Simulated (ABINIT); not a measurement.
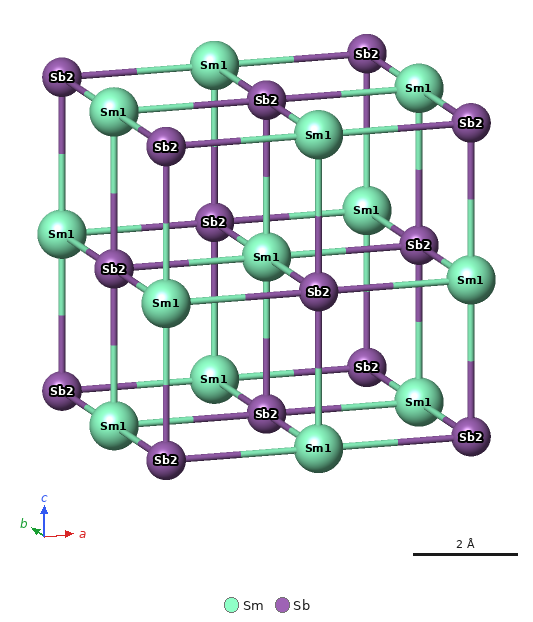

Fig. 1: The structure (ball-and-stick view of the cell 4 times as large as that of the calculation, set on its symmetry axes, seen slightly off an axis; atoms are numbered from 1 in the order of the input). An atom can appear more than once, as a periodic image. Near neighbours in the periodic cell (some may lie outside the picture): Sm has 6 Sb at 3.11 Å; Sb has 6 Sm at 3.11 Å.

**Phonon calculation, with input and output: SmSb (part 1 of 4)**

The run: phonon calculation of SmSb (2 atoms in the cell). Method and program: Kohn-Sham DFT of a periodic cell, LDA, JTH PAW LDA v2.0, spin-polarised (ABINIT 10.8.3).

The structure derives from an entry of the Crystallography Open Database.

### The input
```
ndtset 2

pp_dirpath "./"
pseudos "Sm.LDA_PW-JTH.xml, Sb.LDA_PW-JTH.xml"

acell 3*1.0 Angstrom
rprim
     0.0000000000     3.1120261900     3.1120261900
     3.1120261900     0.0000000000     3.1120261900
     3.1120261900     3.1120261900     0.0000000000
ntypat 2
znucl 62 51
natom 2
typat 1 2
chkprim 0
chksymtnons 0
tolsym 1.0e-6
xred
            1/2            1/2            1/2
            0.0            0.0            0.0

ecut 544.227725 eV
pawecutdg 40.0
ecutsm 0.5

ngkpt 4 4 4
nshiftk 4
shiftk
     0.5000000000     0.5000000000     0.5000000000
     0.5000000000     0.0000000000     0.0000000000
     0.0000000000     0.5000000000     0.0000000000
     0.0000000000     0.0000000000     0.5000000000

ixc 7

nband 28
occopt 3
tsmear 0.05 eV

nsppol 2
spinat
     0.0000000000     0.0000000000     5.0000000000
     0.0000000000     0.0000000000     0.0000000000

nstep 80

prteig 0
prtebands 0
prtwf 0
prtden 0
prtpot 0

kptopt1 1
tolvrs1 1.0e-11
prtwf1 1
tolwfr1 1.0e-14
nbdbuf1 4
nline1 6

rfphon2 1
rfatpol2 1 2
rfdir2 1 1 1
getwfk2 1
kptopt2 2
nqpt2 1
qpt2 0.0 0.0 0.0
tolvrs2 1.0e-9
```

### File mrgddb.in
```
merged_DDB
SmSb
2
runo_DS1_DDB
runo_DS2_DDB
```

### File anaddb.abi
```
ddb_filepath "merged_DDB"
output_file "anaddb.abo"
outdata_prefix "ana"
asr 1
chneut 0
dipdip 0
dieflag 0
enunit 0
eivec 1
nph1l 1
qph1l 0.0 0.0 0.0 1.0
```

Run on 1 thread of Intel Xeon (Granite Rapids), 32 GiB of memory available, shared host.

Command:
```bash
abinit run.abi > log 2>&1
mrgddb < mrgddb.in > mrgddb.log 2>&1
anaddb anaddb.abi > anaddb.log 2>&1
```

### The program's output
```
.Version 10.8.3 of ABINIT
 DATASET    1 : space group Fm -3 m (#225); Bravais cF (face-center cubic)
================================================================================
 Values of the parameters that define the memory need for DATASET  1.
     intxc =       0    ionmov =       0      iscf =      17    lmnmax =      32
     lnmax =       8     mgfft =      36  mpssoang =       4    mqgrid =    3001
     natom =       2  nloc_mem =       2    nspden =       2   nspinor =       1
    nsppol =       2      nsym =      48    n1xccc =       1    ntypat =       2
    occopt =       3   xclevel =       1
       mpw =        1753          nfft =       46656          nkpt =          10
 PAW method is used; the additional fine FFT grid is defined by:
   mgfftf=        48    nfftf =    110592
================================================================================
================================================================================

 DATASET    2 : space group Fm -3 m (#225); Bravais cF (face-center cubic)
================================================================================
 Values of the parameters that define the memory need for DATASET  2 (RF).
     intxc =       0      iscf =       7    lmnmax =      32     lnmax =       8
     mgfft =      36  mpssoang =       4    mqgrid =    3001     natom =       2
  nloc_mem =       2    nspden =       2   nspinor =       1    nsppol =       2
      nsym =      48    n1xccc =       1    ntypat =       2    occopt =       3
   xclevel =       1
      nfft =       46656          nkpt =         128
================================================================================
================================================================================

--------------------------------------------------------------------------------
------------- Echo of variables that govern the present computation ------------
--------------------------------------------------------------------------------
 -outvars: echo values of preprocessed input variables --------
            acell      1.8897261259E+00  1.8897261259E+00  1.8897261259E+00 Bohr
              amu      1.50360000E+02  1.21753000E+02
          chkprim           0
      chksymtnons           0
             ecut      2.00000000E+01 Hartree
           ecutsm      5.00000000E-01 Hartree
           getwfk1          0
           getwfk2          1
             iscf1         17
             iscf2          7
              ixc           7
           jdtset        1    2
                       outvar_i_n : Printing only first  50 k-points.
           kptopt1          1
           kptopt2          2
         kptrlatt        4   -4    4     -4    4    4     -4   -4    4
          kptrlen      4.70470176E+01
            natom           2
            nband1         28
            nband2         28
           nbdbuf1          4
           nbdbuf2          2
           ndtset           2
            ngfft          36      36      36
          ngfftdg          48      48      48
             nkpt1         10
             nkpt2        128
            nline1          6
            nline2          4
             nqpt1          0
             nqpt2          1
           nspden           2
           nsppol           2
            nstep          80
             nsym          48
           ntypat           2
                       prtocc : prtvol=0, do not print more k-points.
                       1.000000  1.000000  1.000000  1.000000  1.000000  1.000000
                       1.000000  1.000000  1.000000  1.000000  1.000000  1.000000
                       1.000000  1.000000  1.000000  1.000000  0.000000  0.000000
                       0.000000  0.000000  0.000000  0.000000  0.000000  0.000000
                       0.000000  0.000000  0.000000  0.000000
                       1.000000  1.000000  1.000000  1.000000  1.000000  1.000000
                       1.000000  1.000000  1.000000  1.000000  1.000000  1.000000
                       1.000000  1.000000  1.000000  1.000000  0.000000  0.000000
                       0.000000  0.000000  0.000000  0.000000  0.000000  0.000000
                       0.000000  0.000000  0.000000  0.000000
                       1.000000  1.000000  1.000000  1.000000  1.000000  1.000000
                       1.000000  1.000000  1.000000  1.000000  1.000000  1.000000
                       1.000000  1.000000  1.000000  1.000000  0.000000  0.000000
                       0.000000  0.000000  0.000000  0.000000  0.000000  0.000000
                       0.000000  0.000000  0.000000  0.000000
                       1.000000  1.000000  1.000000  1.000000  1.000000  1.000000
                       1.000000  1.000000  1.000000  1.000000  1.000000  1.000000
                       1.000000  1.000000  1.000000  1.000000  0.000000  0.000000
                       0.000000  0.000000  0.000000  0.000000  0.000000  0.000000
                       0.000000  0.000000  0.000000  0.000000
                       1.000000  1.000000  1.000000  1.000000  1.000000  1.000000
                       1.000000  1.000000  1.000000  1.000000  1.000000  1.000000
                       1.000000  1.000000  1.000000  1.000000  0.000000  0.000000
                       0.000000  0.000000  0.000000  0.000000  0.000000  0.000000
                       0.000000  0.000000  0.000000  0.000000
                       1.000000  1.000000  1.000000  1.000000  1.000000  1.000000
                       1.000000  1.000000  1.000000  1.000000  1.000000  1.000000
                       1.000000  1.000000  1.000000  1.000000  0.000000  0.000000
                       0.000000  0.000000  0.000000  0.000000  0.000000  0.000000
                       0.000000  0.000000  0.000000  0.000000
                       1.000000  1.000000  1.000000  1.000000  1.000000  1.000000
                       1.000000  1.000000  1.000000  1.000000  1.000000  1.000000
                       1.000000  1.000000  1.000000  1.000000  0.000000  0.000000
                       0.000000  0.000000  0.000000  0.000000  0.000000  0.000000
                       0.000000  0.000000  0.000000  0.000000
                       1.000000  1.000000  1.000000  1.000000  1.000000  1.000000
                       1.000000  1.000000  1.000000  1.000000  1.000000  1.000000
                       1.000000  1.000000  1.000000  1.000000  0.000000  0.000000
                       0.000000  0.000000  0.000000  0.000000  0.000000  0.000000
                       0.000000  0.000000  0.000000  0.000000
                       1.000000  1.000000  1.000000  1.000000  1.000000  1.000000
                       1.000000  1.000000  1.000000  1.000000  1.000000  1.000000
                       1.000000  1.000000  1.000000  1.000000  0.000000  0.000000
                       0.000000  0.000000  0.000000  0.000000  0.000000  0.000000
                       0.000000  0.000000  0.000000  0.000000
                       1.000000  1.000000  1.000000  1.000000  1.000000  1.000000
                       1.000000  1.000000  1.000000  1.000000  1.000000  1.000000
                       1.000000  1.000000  1.000000  1.000000  0.000000  0.000000
                       0.000000  0.000000  0.000000  0.000000  0.000000  0.000000
                       0.000000  0.000000  0.000000  0.000000
                       1.000000  1.000000  1.000000  1.000000  1.000000  1.000000
                       1.000000  1.000000  1.000000  1.000000  1.000000  1.000000
                       1.000000  1.000000  1.000000  1.000000  0.000000  0.000000
                       0.000000  0.000000  0.000000  0.000000  0.000000  0.000000
                       0.000000  0.000000  0.000000  0.000000
                       1.000000  1.000000  1.000000  1.000000  1.000000  1.000000
                       1.000000  1.000000  1.000000  1.000000  1.000000  1.000000
                       1.000000  1.000000  1.000000  1.000000  0.000000  0.000000
                       0.000000  0.000000  0.000000  0.000000  0.000000  0.000000
                       0.000000  0.000000  0.000000  0.000000
                       1.000000  1.000000  1.000000  1.000000  1.000000  1.000000
                       1.000000  1.000000  1.000000  1.000000  1.000000  1.000000
                       1.000000  1.000000  1.000000  1.000000  0.000000  0.000000
                       0.000000  0.000000  0.000000  0.000000  0.000000  0.000000
                       0.000000  0.000000  0.000000  0.000000
                       1.000000  1.000000  1.000000  1.000000  1.000000  1.000000
                       1.000000  1.000000  1.000000  1.000000  1.000000  1.000000
                       1.000000  1.000000  1.000000  1.000000  0.000000  0.000000
                       0.000000  0.000000  0.000000  0.000000  0.000000  0.000000
                       0.000000  0.000000  0.000000  0.000000
                       1.000000  1.000000  1.000000  1.000000  1.000000  1.000000
                       1.000000  1.000000  1.000000  1.000000  1.000000  1.000000
                       1.000000  1.000000  1.000000  1.000000  0.000000  0.000000
                       0.000000  0.000000  0.000000  0.000000  0.000000  0.000000
                       0.000000  0.000000  0.000000  0.000000
                       1.000000  1.000000  1.000000  1.000000  1.000000  1.000000
                       1.000000  1.000000  1.000000  1.000000  1.000000  1.000000
                       1.000000  1.000000  1.000000  1.000000  0.000000  0.000000
                       0.000000  0.000000  0.000000  0.000000  0.000000  0.000000
                       0.000000  0.000000  0.000000  0.000000
                       1.000000  1.000000  1.000000  1.000000  1.000000  1.000000
                       1.000000  1.000000  1.000000  1.000000  1.000000  1.000000
                       1.000000  1.000000  1.000000  1.000000  0.000000  0.000000
                       0.000000  0.000000  0.000000  0.000000  0.000000  0.000000
                       0.000000  0.000000  0.000000  0.000000
                       1.000000  1.000000  1.000000  1.000000  1.000000  1.000000
                       1.000000  1.000000  1.000000  1.000000  1.000000  1.000000
                       1.000000  1.000000  1.000000  1.000000  0.000000  0.000000
                       0.000000  0.000000  0.000000  0.000000  0.000000  0.000000
                       0.000000  0.000000  0.000000  0.000000
                       1.000000  1.000000  1.000000  1.000000  1.000000  1.000000
                       1.000000  1.000000  1.000000  1.000000  1.000000  1.000000
                       1.000000  1.000000  1.000000  1.000000  0.000000  0.000000
                       0.000000  0.000000  0.000000  0.000000  0.000000  0.000000
                       0.000000  0.000000  0.000000  0.000000
                       1.000000  1.000000  1.000000  1.000000  1.000000  1.000000
                       1.000000  1.000000  1.000000  1.000000  1.000000  1.000000
                       1.000000  1.000000  1.000000  1.000000  0.000000  0.000000
                       0.000000  0.000000  0.000000  0.000000  0.000000  0.000000
                       0.000000  0.000000  0.000000  0.000000
                       1.000000  1.000000  1.000000  1.000000  1.000000  1.000000
                       1.000000  1.000000  1.000000  1.000000  1.000000  1.000000
                       1.000000  1.000000  1.000000  1.000000  0.000000  0.000000
                       0.000000  0.000000  0.000000  0.000000  0.000000  0.000000
                       0.000000  0.000000  0.000000  0.000000
                       1.000000  1.000000  1.000000  1.000000  1.000000  1.000000
                       1.000000  1.000000  1.000000  1.000000  1.000000  1.000000
                       1.000000  1.000000  1.000000  1.000000  0.000000  0.000000
                       0.000000  0.000000  0.000000  0.000000  0.000000  0.000000
                       0.000000  0.000000  0.000000  0.000000
                       1.000000  1.000000  1.000000  1.000000  1.000000  1.000000
                       1.000000  1.000000  1.000000  1.000000  1.000000  1.000000
                       1.000000  1.000000  1.000000  1.000000  0.000000  0.000000
                       0.000000  0.000000  0.000000  0.000000  0.000000  0.000000
                       0.000000  0.000000  0.000000  0.000000
                       1.000000  1.000000  1.000000  1.000000  1.000000  1.000000
                       1.000000  1.000000  1.000000  1.000000  1.000000  1.000000
                       1.000000  1.000000  1.000000  1.000000  0.000000  0.000000
                       0.000000  0.000000  0.000000  0.000000  0.000000  0.000000
                       0.000000  0.000000  0.000000  0.000000
                       1.000000  1.000000  1.000000  1.000000  1.000000  1.000000
                       1.000000  1.000000  1.000000  1.000000  1.000000  1.000000
                       1.000000  1.000000  1.000000  1.000000  0.000000  0.000000
                       0.000000  0.000000  0.000000  0.000000  0.000000  0.000000
                       0.000000  0.000000  0.000000  0.000000
                       1.000000  1.000000  1.000000  1.000000  1.000000  1.000000
                       1.000000  1.000000  1.000000  1.000000  1.000000  1.000000
                       1.000000  1.000000  1.000000  1.000000  0.000000  0.000000
                       0.000000  0.000000  0.000000  0.000000  0.000000  0.000000
                       0.000000  0.000000  0.000000  0.000000
                       1.000000  1.000000  1.000000  1.000000  1.000000  1.000000
                       1.000000  1.000000  1.000000  1.000000  1.000000  1.000000
                       1.000000  1.000000  1.000000  1.000000  0.000000  0.000000
                       0.000000  0.000000  0.000000  0.000000  0.000000  0.000000
                       0.000000  0.000000  0.000000  0.000000
                       1.000000  1.000000  1.000000  1.000000  1.000000  1.000000
                       1.000000  1.000000  1.000000  1.000000  1.000000  1.000000
                       1.000000  1.000000  1.000000  1.000000  0.000000  0.000000
                       0.000000  0.000000  0.000000  0.000000  0.000000  0.000000
                       0.000000  0.000000  0.000000  0.000000
                       1.000000  1.000000  1.000000  1.000000  1.000000  1.000000
                       1.000000  1.000000  1.000000  1.000000  1.000000  1.000000
                       1.000000  1.000000  1.000000  1.000000  0.000000  0.000000
                       0.000000  0.000000  0.000000  0.000000  0.000000  0.000000
                       0.000000  0.000000  0.000000  0.000000
                       1.000000  1.000000  1.000000  1.000000  1.000000  1.000000
                       1.000000  1.000000  1.000000  1.000000  1.000000  1.000000
                       1.000000  1.000000  1.000000  1.000000  0.000000  0.000000
                       0.000000  0.000000  0.000000  0.000000  0.000000  0.000000
                       0.000000  0.000000  0.000000  0.000000
                       1.000000  1.000000  1.000000  1.000000  1.000000  1.000000
                       1.000000  1.000000  1.000000  1.000000  1.000000  1.000000
                       1.000000  1.000000  1.000000  1.000000  0.000000  0.000000
                       0.000000  0.000000  0.000000  0.000000  0.000000  0.000000
                       0.000000  0.000000  0.000000  0.000000
                       1.000000  1.000000  1.000000  1.000000  1.000000  1.000000
                       1.000000  1.000000  1.000000  1.000000  1.000000  1.000000
                       1.000000  1.000000  1.000000  1.000000  0.000000  0.000000
                       0.000000  0.000000  0.000000  0.000000  0.000000  0.000000
                       0.000000  0.000000  0.000000  0.000000
                       1.000000  1.000000  1.000000  1.000000  1.000000  1.000000
                       1.000000  1.000000  1.000000  1.000000  1.000000  1.000000
                       1.000000  1.000000  1.000000  1.000000  0.000000  0.000000
                       0.000000  0.000000  0.000000  0.000000  0.000000  0.000000
                       0.000000  0.000000  0.000000  0.000000
                       1.000000  1.000000  1.000000  1.000000  1.000000  1.000000
                       1.000000  1.000000  1.000000  1.000000  1.000000  1.000000
                       1.000000  1.000000  1.000000  1.000000  0.000000  0.000000
                       0.000000  0.000000  0.000000  0.000000  0.000000  0.000000
                       0.000000  0.000000  0.000000  0.000000
                       1.000000  1.000000  1.000000  1.000000  1.000000  1.000000
                       1.000000  1.000000  1.000000  1.000000  1.000000  1.000000
                       1.000000  1.000000  1.000000  1.000000  0.000000  0.000000
                       0.000000  0.000000  0.000000  0.000000  0.000000  0.000000
                       0.000000  0.000000  0.000000  0.000000
                       1.000000  1.000000  1.000000  1.000000  1.000000  1.000000
                       1.000000  1.000000  1.000000  1.000000  1.000000  1.000000
                       1.000000  1.000000  1.000000  1.000000  0.000000  0.000000
                       0.000000  0.000000  0.000000  0.000000  0.000000  0.000000
                       0.000000  0.000000  0.000000  0.000000
                       1.000000  1.000000  1.000000  1.000000  1.000000  1.000000
                       1.000000  1.000000  1.000000  1.000000  1.000000  1.000000
                       1.000000  1.000000  1.000000  1.000000  0.000000  0.000000
                       0.000000  0.000000  0.000000  0.000000  0.000000  0.000000
                       0.000000  0.000000  0.000000  0.000000
                       1.000000  1.000000  1.000000  1.000000  1.000000  1.000000
                       1.000000  1.000000  1.000000  1.000000  1.000000  1.000000
                       1.000000  1.000000  1.000000  1.000000  0.000000  0.000000
```

Timing: the LDA phonon run behind this took 11 min (wall time) on one thread of Intel Xeon 6975P-C (Granite Rapids). The machine was shared with other jobs.
